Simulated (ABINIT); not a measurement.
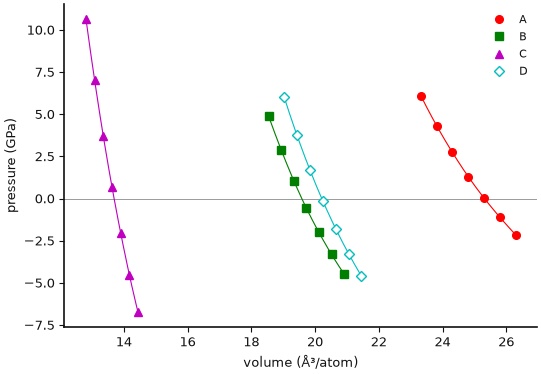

The figure shows the pressure against volume, with one curve for each compound, for BAs, CdS, GaP and ZnS (all in space group F-43m (No. 216)). The labels are replaced by letters.

Computed with ABINIT 10.8.3: plane-wave DFT, no spin polarisation; energies at scaled volumes of the given cell, shape and fractions fixed, counted from the fit's minimum, third-order Birch-Murnaghan fit. Level: r2SCAN.

- occupations: Fermi–Dirac
- smearing width: 0.05 eV
- potentials: JTH PAW PBE v2.0

Which letter stands for which compound?

A: CdS; B: ZnS; C: BAs; D: GaP.

Limits of the calculation: pressures at fixed basis lie under the slope of the energies.

Run times: 4 timed runs behind this (r2SCAN equation of state) took 72 s to 12 min of wall time each, on 1 to 4 threads or MPI ranks of various Arm Neoverse and Intel Xeon processors. Shared hosts.
